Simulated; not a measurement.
## Band-structure calculation of NaF

- system: NaF (2 atoms in the cell)
- method: DFT, LDA, plane waves, PAW, no spin polarisation

The structure derives from an entry of the Crystallography Open Database. The geometry comes from this level: r2SCAN. Figures and captions count atoms from 1; the log counts them from 0 in places.

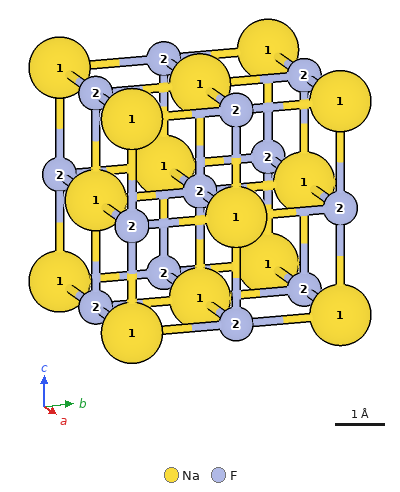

*The structure as given in the input (ball-and-stick view of the cell 4 times as large as that of the calculation, set on its symmetry axes, seen slightly off an axis; atoms are numbered from 1 in the order of the input).*

Near neighbours in the crystal (not all of them lie inside the picture): Na has 6 F at 2.30 Å; F has 6 Na at 2.30 Å.

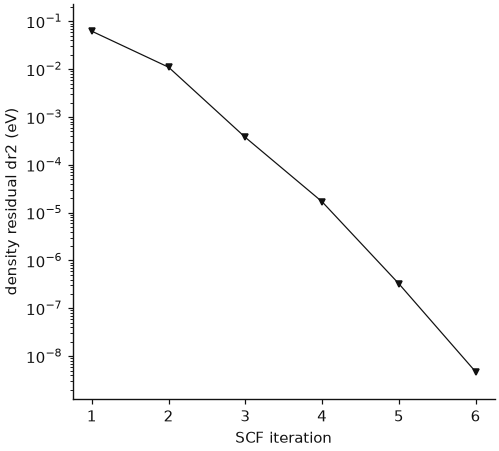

*Convergence of the self-consistent field: density residual dr2 against the SCF iteration.*

The residual falls at every step.

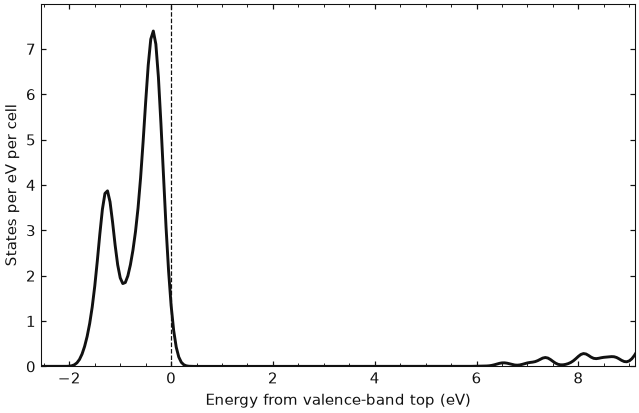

*Density of states (the curve is built from the levels of the k mesh with Gaussians 0.3 eV wide, which also blur the band edges), with energies from the valence-band top.*

There is a gap of 6.11 eV on the k-point mesh. Small ripples come from the finite k-point mesh.

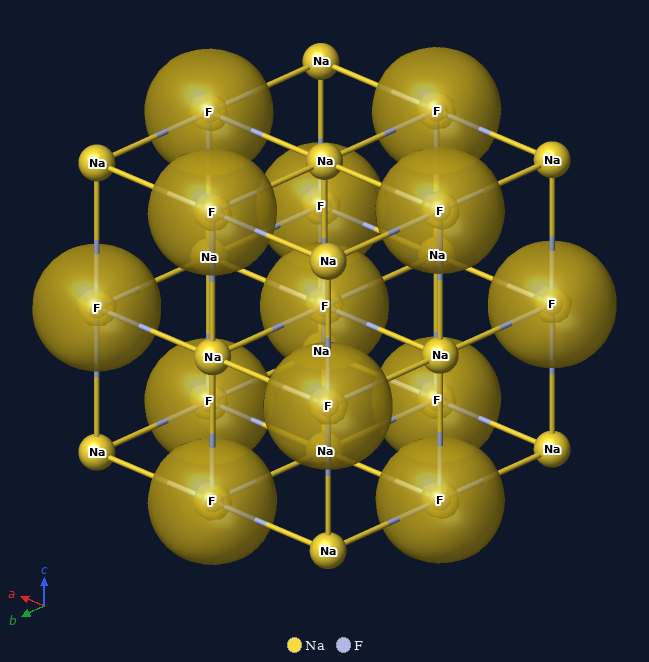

*Isosurface of the electron localisation function at 0.65 (yellow), seen at an oblique angle. Core shells and regions of very low density are left out. Sticks mark near contacts. The outline is the cell set on symmetry axes.*

Values along some short contacts: Na–F (2.30 Å): the ELF is about 0.05 at the midpoint, which marks two separate closed shells. The fields are those of the smooth PAW valence density.

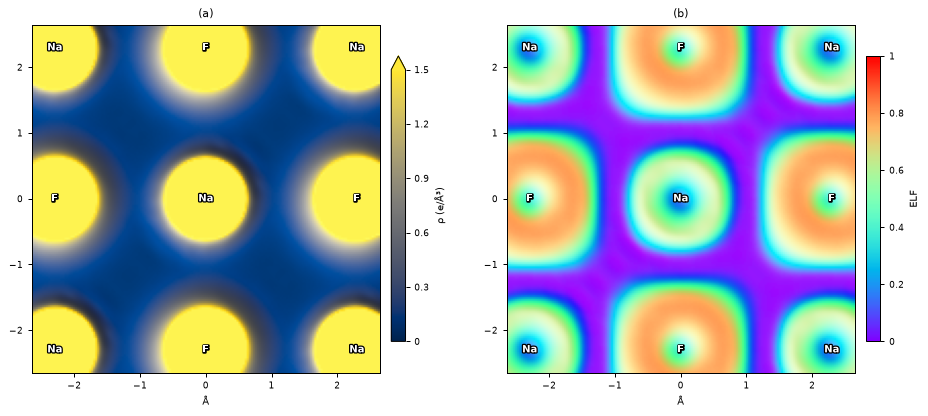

*(a) valence electron density; (b) ELF on the (001) plane of the conventional cell.*

The section cuts through Na and F sites. Away from the nuclei the density in this plane falls to 0.04 e/Å³ at its lowest. The strong features right at Na lie inside the PAW spheres (semicore, d or f shells) and say nothing about bonding.

The input and output of the run follow.

**Input**
```yaml
crystal:
  lattice:
    - [0.0, 2.2972417895, 2.2972417895]
    - [2.2972417895, 0.0, 2.2972417895]
    - [2.2972417895, 2.2972417895, 0.0]
  atoms:
    - { symbol: Na, position: [0.0, 0.0, 0.0] }
    - { symbol: F, position: [0.5, 0.5, 0.5] }
kpoints:
  mp_grid: { grid: [10, 10, 10] }
  band_path:
    path:
      - [0.0, 0.0, 0.0]
      - [0.5, 0.0, 0.5]
      - [0.625, 0.25, 0.625]
      - [0.375, 0.375, 0.75]
      - [0.5, 0.5, 0.5]
      - [0.5, 0.25, 0.75]
    npoints: 1
hamiltonian:
  xc: lda
scf:
  occupations: { method: fixed }
  n_extra_bands: 4
output:
  forces: true
  stress: true
  eigenvalues: true
  write_density: true
  write_potential: true
  elf: true
  volumetric_format: npy
```

Run as:
```bash
dft run input.yaml --threads 2 --pin off --max-ram 2211MiB --backend cpu --events-out ev --progress --plain --runs-dir out
```

**What the program printed**
```
scf.n_extra_bands = 4 over 8 filled bands (N_el = 16.0): the run solves 12 bands
Engine: dft, aarch64-unknown-linux-gnu
Pseudopotentials: kind: paw
Pseudopotential: Na, paw, valence charge 9, recommended cutoff 420 eV (normal), Na.paw
Pseudopotential: F, paw, valence charge 7, recommended cutoff 420 eV (normal), F.paw
Functional definition: SPW92
  exchange = slater_x
  correlation = pw_c
Crystal: 2 atoms, lattice volume = 24.247 Å³
Basis set: ecut = 420 eV, 459 PW (Γ)
Bands: 12, of which v1, the nominal top of the filled ones, is band 8 counted from 1 (7 counted from 0)
Symmetry: 48 space group operations
Space group: Fm-3m (ITA 225), of the structure as read, at distance tolerance 2.9e-5 Å
k-points: 47 of 1000
Non-local potential: Na, projectors of the file, l = 0: 3, l = 1: 2, l = 2: 1
Non-local potential: F, projectors of the file, l = 0: 2, l = 1: 2, l = 2: 1
PAW form: soft (Blöchl's): semilocal exchange-correlation on the pseudo side does not see the compensation charge
PAW frozen core: Na, regenerated for the run's functional, and the local potential with it (the file was generated under x = pbe(κ = 0.804, μ = 0.2195149727645171), c = pbe(β = 0.06672455060314922))
PAW frozen core: F, regenerated for the run's functional, and the local potential with it (the file was generated under x = pbe(κ = 0.804, μ = 0.2195149727645171), c = pbe(β = 0.06672455060314922))
PAW one-centre angular grid: Na, 110 points (default); XC on 64 Gauss nodes
PAW one-centre angular grid: F, 110 points (default); XC on 64 Gauss nodes
Initial density: superposition of atomic densities (neutral atoms: chi_scale 0, normalization atom), corrected by the library's trained network
Initial wavefunctions: pseudopotential atomic-orbital guess
Functional: x = slater, c = lda
SCF iter   1: F=—  HF=-2263.100388 eV  |F-HF|=—  |Δ(HF+E_count)|=         —  Δρ=1.92e-2  dr2=6.23e-2  ethr=1.77e-3  ⟨swp⟩=4.6  Hψ=2732  notcnv=0  defer=88
preconditioner: auto → none  [insulator: Δε(μ)=5.834 eV  Ē_g=25.886 eV  n_scr=8 (ndim 8)  ℏωp=28.2 eV  f_vac=0.108  ε∞_Penn≈2.2]
SCF iter   2: F=—  HF=-2263.080774 eV  |F-HF|=—  |Δ(HF+E_count)|=   1.96e-2  Δρ=9.89e-3  dr2=1.10e-2  ethr=3.89e-4  ⟨swp⟩=2.0  Hψ=1187  notcnv=0  defer=92
SCF iter   3: F=—  HF=-2263.077243 eV  |F-HF|=—  |Δ(HF+E_count)|=   3.53e-3  Δρ=1.44e-3  dr2=3.75e-4  ethr=6.87e-5  ⟨swp⟩=2.0  Hψ=796  notcnv=0  defer=91
SCF iter   4: F=—  HF=-2263.077101 eV  |F-HF|=—  |Δ(HF+E_count)|=   1.42e-4  Δρ=4.67e-4  dr2=1.69e-5  ethr=2.34e-6  ⟨swp⟩=2.2  Hψ=934  notcnv=0  defer=65
SCF iter   5: F=—  HF=-2263.077094 eV  |F-HF|=—  |Δ(HF+E_count)|=   7.44e-6  Δρ=4.20e-5  dr2=3.26e-7  ethr=1.05e-7  ⟨swp⟩=2.0  Hψ=710  notcnv=0
SCF iter   6: F=-2263.077094 eV  HF=-2263.077094 eV  |F-HF|=4.33e-9  |Δ(HF+E_count)|=   6.70e-8  Δρ=5.45e-6  dr2=4.70e-9  ethr=6.25e-10  ⟨swp⟩=8.8  Hψ=3583  notcnv=0
SCF 1 converged in 6 iterations: F = -2263.077094 eV  dr2 = 4.70e-9
  greatest PAW one-centre occupation: 0.999 electrons in one spin orbital (limit 2), on the Na atom at site 0 (counted from 0), in its partial waves of l = 0
NSCF: frozen V_eff on 6 k-points
SCF converged after 6 iterations
Free energy (F): -2263.077094 eV
Harris-Foulkes:  -2263.077094 eV  (|F-HF|=4.33e-9)
Internal energy: -2263.077094 eV  (E = F + TS)
E sigma→0 (E₀):  -2263.077094 eV
Fermi energy:    0.769240 eV
--- Per-component energies (eV) ---
  E_band       = -234.003617
  E_kinetic    = 327.209937
  E_local      = -1674.633328  (includes V_loc(G=0)·N_el)
  E_nonlocal   = 192.497375
  E_hartree    = 589.980541
  E_xc         = -117.118070
  E_vxc        = -151.890228  (∫ρ·V_xc dr)
  E_paw        = -432.085897  (= ΣΔE_a)
  E_vpaw       = -107.148694  (= ΣTr[D̂ρ^β])
  E_aug_tail   = 0.002112  (compensation charges beyond the density's cutoff)
  E_ewald      = -1149.183905
  E_core_change = 0.254142  (= ΣΔE_core)
  E_smearing   = -0.000000  (= −TS)
  E_closure    = 0.000000  (closes the sum)
  Σ components = -2263.077094   (vs F -2263.077094, Δ=0.00e0)
--- Forces (eV/Å), atoms counted from 1 ---
  atom   1  Na    -0.00000000     0.00000000    -0.00000000
  atom   2  F      0.00000000    -0.00000000    -0.00000000
  max |Σ_I F_I| component: 3.94e-29 eV/Å
--- Stress (GPa, compression-positive) ---
       -3.220136      -0.000000       0.000000
       -0.000000      -3.220136      -0.000000
        0.000000      -0.000000      -3.220136
  P = ⅓ Tr σ = -3.2201 GPa (-32.201 kbar)
--- Band table (eV; the first three rows and the last of 47) ---
  k-point 0: bands = ["-45.4839", "-18.0436", "-17.9383", "-17.9383", "-17.9383", "0.7692", "0.7692", "0.7692", "6.8822", "19.5037", "19.5037", "19.5037"]
  k-point 1: bands = ["-45.4823", "-18.2642", "-17.9397", "-17.9397", "-17.7038", "0.5531", "0.7404", "0.7404", "7.2516", "18.2034", "19.6666", "19.6666"]
  k-point 2: bands = ["-45.4782", "-18.4927", "-17.9431", "-17.9431", "-17.4377", "0.0646", "0.6701", "0.6701", "8.1921", "16.4417", "20.0802", "20.0802"]
  k-point 46: bands = ["-45.4623", "-18.3590", "-18.0663", "-18.0347", "-17.3679", "-0.3101", "-0.0231", "0.1691", "13.7437", "13.7475", "15.6124", "17.9655"]
```

**File bands.tsv**
```
# k_distance	band_0	band_1	band_2	band_3	band_4	band_5	band_6	band_7	band_8	band_9	band_10	band_11
# fermi_ev = 0.769240
# lock_threshold_ev = 1e-6
# [0, 0, 0] at k_distance = 0.000000
# [0.5, 0, 0.5] at k_distance = 1.367550
# [0.625, 0.25, 0.625] at k_distance = 1.851052
# [0.375, 0.375, 0.75] at k_distance = 2.688502
# [0.5, 0.5, 0.5] at k_distance = 3.525951
# [0.5, 0.25, 0.75] at k_distance = 4.492955
# levels_relative_to = fermi_ev
# free_energy_ev = -2263.077094
# largest_residual_norms_ev = 3.438e-4 7.866e-4 3.621e-4 4.633e-4 6.760e-4 9.284e-4 8.470e-4 5.529e-4 3.827e-4 1.045e-3 9.936e-4 1.209e-3
0.000000	-46.253154	-18.812849	-18.707571	-18.707571	-18.707571	0.000000	0.000000	0.000000	6.112932	18.734473	18.734473	18.734473
1.367550	-46.231603	-18.871068	-18.769058	-18.769058	-18.533527	-1.369090	-0.433273	-0.433273	12.947266	12.970991	13.517467	19.675809
1.851052	-46.231947	-19.179115	-18.841712	-18.751767	-18.127684	-1.137345	-0.896451	-0.397252	12.571285	13.023618	14.634468	19.290360
2.688502	-46.231947	-19.179115	-18.841712	-18.751767	-18.127684	-1.137345	-0.896451	-0.397252	12.571285	13.023618	14.634468	19.290360
3.525951	-46.236630	-19.584783	-18.721351	-18.721351	-17.783127	-1.711184	-0.278375	-0.278375	10.561990	12.320507	19.980125	19.980125
4.492955	-46.231485	-19.150483	-18.819704	-18.819704	-18.110894	-0.939084	-0.939084	-0.616858	12.978332	12.978332	15.125868	16.832228
```

**File rho_z.tsv**
```
# z_ang	rho[e/angstrom^3]
# format = dft-planar-average/11
# lattice	0.000000000	2.297241790	2.297241790
# lattice	2.297241790	0.000000000	2.297241790
# lattice	2.297241790	2.297241790	0.000000000
# sites	2
# site	11	0.000000000	0.000000000	0.000000000
# site	9	2.297241790	2.297241790	2.297241790
0.000000	1.259878e0
0.135366	1.177648e0
0.270733	9.590746e-1
0.406099	6.785163e-1
0.541465	4.292513e-1
0.676831	2.805799e-1
0.812198	2.449474e-1
0.947564	2.972208e-1
1.082930	4.178237e-1
1.218296	5.924337e-1
1.353663	7.837190e-1
1.489029	9.329263e-1
1.624395	9.891395e-1
1.759762	9.329263e-1
1.895128	7.837190e-1
2.030494	5.924337e-1
2.165860	4.178237e-1
2.301227	2.972208e-1
2.436593	2.449474e-1
2.571959	2.805799e-1
2.707325	4.292513e-1
2.842692	6.785163e-1
2.978058	9.590746e-1
3.113424	1.177648e0
```

**File v_z.tsv**
```
# z_ang	v_es[eV]	v_tot[eV]
# format = dft-planar-average/11
# xc	lda
# density_cutoff_ev	1680
# datasets	Na=:simpson_from_first_knot:soft:shift=-1998044	F=:simpson_from_first_knot:soft:shift=-709576
# lattice	0.000000000	2.297241790	2.297241790
# lattice	2.297241790	0.000000000	2.297241790
# lattice	2.297241790	2.297241790	0.000000000
# sites	2
# site	11	0.000000000	0.000000000	0.000000000
# site	9	2.297241790	2.297241790	2.297241790
0.000000	-2.315904e0	-1.140133e1
0.135366	-1.910005e0	-1.098504e1
0.270733	-7.845971e-1	-9.828465e0
0.406099	8.395663e-1	-8.159191e0
0.541465	2.605681e0	-6.358973e0
0.676831	4.197116e0	-4.787031e0
0.812198	4.949628e0	-4.149913e0
0.947564	4.619428e0	-4.707741e0
1.082930	3.815605e0	-5.827104e0
1.218296	2.943874e0	-7.045060e0
1.353663	2.182914e0	-8.114780e0
1.489029	1.695494e0	-8.814027e0
1.624395	1.542796e0	-9.041979e0
1.759762	1.695494e0	-8.814027e0
1.895128	2.182914e0	-8.114780e0
2.030494	2.943874e0	-7.045060e0
2.165860	3.815605e0	-5.827104e0
2.301227	4.619428e0	-4.707741e0
2.436593	4.949628e0	-4.149913e0
2.571959	4.197116e0	-4.787031e0
2.707325	2.605681e0	-6.358973e0
2.842692	8.395663e-1	-8.159191e0
2.978058	-7.845971e-1	-9.828465e0
3.113424	-1.910005e0	-1.098504e1
```

**Results in brief**

```csv
quantity,value
outcome,converged
space group (tolerance 0.01 Å),Fm-3m (225)
electrons treated,16
free energy,−2263.0771 eV
Fermi energy,0.769 eV
gap on the k-point mesh,6.11 eV
pressure,−3.22 GPa
largest force (length of the vector),under 0.001 eV/Å
hardware,"2 threads of an Arm (aarch64) CPU, shared host"
wall time,1.1 s (CPU time 2 s)
peak memory,0.25 GiB
```
